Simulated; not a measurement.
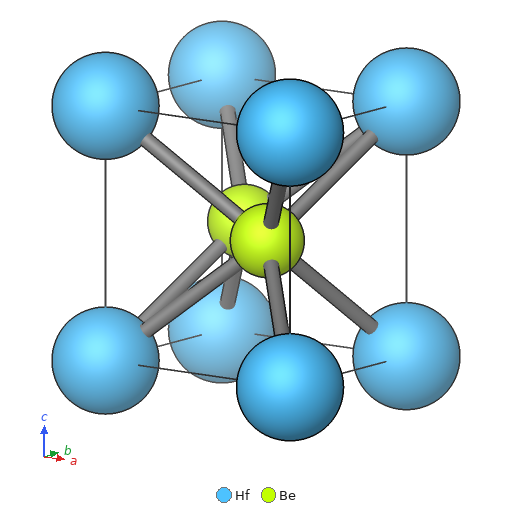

System: HfBe₂, space group P6/mmm (No. 191). The picture shows the cell.

The given structure:
```
CELL_PARAMETERS angstrom
3.77649 0.00000 0.00000
-1.88824 3.27053 0.00000
0.00000 0.00000 3.18825
ATOMIC_POSITIONS crystal
Hf 0.00000 0.00000 0.00000
Be 0.33333 0.66667 0.50000
Be 0.66667 0.33333 0.50000
```

One of the inputs:
```
crystal:
  lattice:
    - [3.7764861413, 0.0, 0.0]
    - [-1.8882430706, 3.2705329354, 0.0]
    - [0.0, 0.0, 3.188246309]
  atoms:
    - { symbol: Hf, position: [0.0, 0.0, 0.0] }
    - { symbol: Be, position: [0.3333333333, 0.6666666667, 0.5] }
    - { symbol: Be, position: [0.6666666667, 0.3333333333, 0.5] }
basis:
  ecutwfc: 420
kpoints:
  mp_grid: { grid: [15, 15, 14] }
hamiltonian:
  xc: pbe
scf:
  occupations: { method: gaussian, width: 0.1 }
output:
  forces: true
  stress: true
  eigenvalues: true
```

Calculation: energy, stress and cell of a relaxed crystal along a series of strains, atoms and what the cell freedom names relaxed within the symmetry; stress is positive in compression; plane waves with PAW datasets, Γ-centred k mesh; energies extrapolated to zero smearing. Level: PBE, no spin polarisation.

```
       setting                          value
   wave cutoff                         420 eV
        k mesh                       15×15×14
   occupations                       Gaussian
smearing width                         0.1 eV
   strain kind                      isotropic
  cell freedom  cell held, all vectors scaled
```

Describe the result: the energy change and stress zz against strain. The strain takes the values −6, −4, −2, 0, 2, 4, 6 %.

The energy rises on both sides of the starting structure, which is therefore the lowest of these points. The energy change is 197 meV/atom at strain −6 % and 144 meV/atom at 6 %; the lowest computed point is at strain 0 % (0 meV/atom). The stress zz falls from 33.48 GPa at strain −6 % to −16.61 GPa at 6 %, and changes sign near 0 %. The solid is metallic at every point.

| strain (%) | energy change (meV/atom) | stress zz (GPa) |
| --- | --- | --- |
| −6 | 197 | 33.48 |
| −4 | 83 | 19.65 |
| −2 | 19 | 8.57 |
| 0 | 0 | −0.22 |
| 2 | 18 | −7.14 |
| 4 | 68 | −12.51 |
| 6 | 144 | −16.61 |

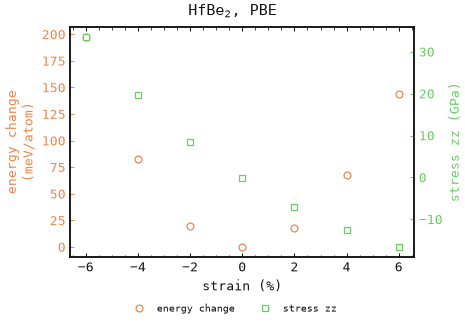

Limits of the calculation: given cell holds a small stress on this mesh.

Timing: 7 timed runs behind this (PBE single point; inputs of 3 atoms) took 6.2 to 7.9 s of wall time each (median 6.8 s), on one thread (processor not recorded). The program was a development build.
